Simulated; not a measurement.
The calculation's input:

```
crystal:
  lattice:
    - [1.8312779503, 1.0572888176, 7.2968701469]
    - [-1.8312779503, 1.0572888176, 7.2968701469]
    - [0.0, -2.1145776351, 7.2968701469]
  atoms:
    - { symbol: K, position: [0.5, 0.5, 0.5] }
    - { symbol: Ti, position: [0.0, 0.0, 0.0], spin: 0.84 }
    - { symbol: S, position: [0.729474, 0.729474, 0.729474] }
    - { symbol: S, position: [0.270526, 0.270526, 0.270526] }
magnetization:
  spin_polarized: true
  initial_magnetization: 0.84
  spin_locking: { lock_magnetization: hard }
kpoints:
  mp_grid: { grid: [9, 9, 9] }
scf:
  occupations: { method: fermi_dirac, width: 0.05 }
  lower_state_search: "off"
hamiltonian:
  xc: pbe
  pseudopotentials: { kind: paw }
output:
  forces: true
  stress: true
  eigenvalues: true
  write_density: true
  write_potential: true
  elf: true
  volumetric_format: npy
```

Launched as:

```sh
dft run input.yaml --threads 2 --pin off --max-ram 6144MiB --backend cpu --events-out ev --progress --plain --runs-dir out
```

Below, planes, directions and counts refer to the conventional cell (a = 3.66 Å, b = 3.66 Å, c = 21.89 Å, α = 90.00°, β = 90.00°, γ = 120.00°).

Space group R-3m; a cell that goes back to a database of computed crystals (as listed there, or changed since), not necessarily the ambient phase; spin-polarised.

Method: DFT, PBE, PAW with the program's default frozen-core files, scalar-relativistic.

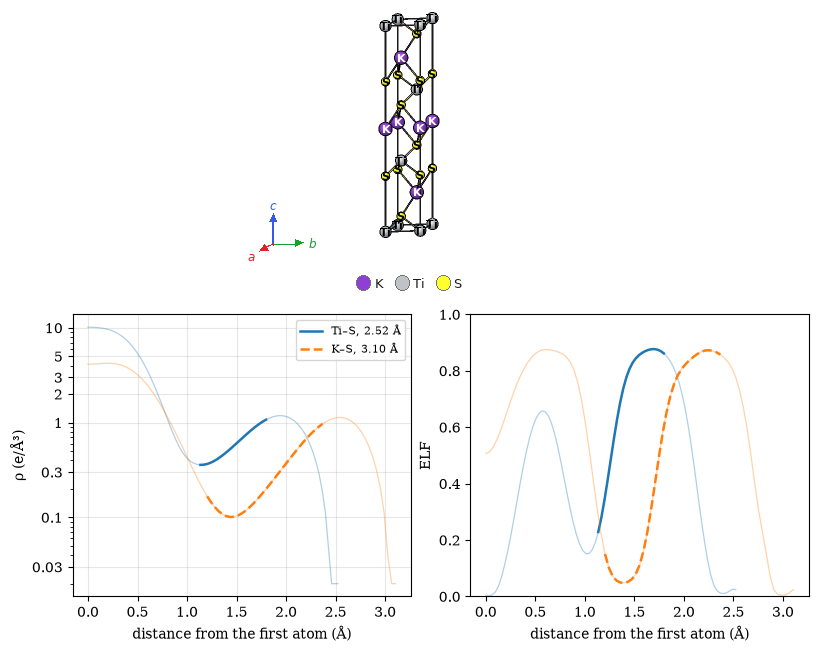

KTiS$_{2}$. Valence electron density and electron localisation function along straight lines between neighbouring atoms. Thin, pale parts lie inside the atomic spheres. The structure is drawn too.

Core electrons are frozen (PAW), and the valence fields are smoothed inside the atomic spheres.

### What can be read from the curves?

Ti–S (2.52 Å): ρ at the midpoint is about 0.39 e/Å³; the ELF peaks at about 0.90 in the valence shell of S, 0.8 Å from its nucleus, and is about 0.50 at the midpoint.
K–S (3.10 Å): ρ at the midpoint is about 0.11 e/Å³; the ELF peaks at about 0.85 in the valence shell of S, 0.9 Å from its nucleus, and drops to about 0.05 between the two atoms: no shared electron pair shows on this line.

Cost: the run behind this (4 atoms in its input) took 14 s of wall time on 2 threads of Arm Neoverse V2, with a peak memory of 0.52 GiB. The host was shared, so the time is rough. The program was a development build.
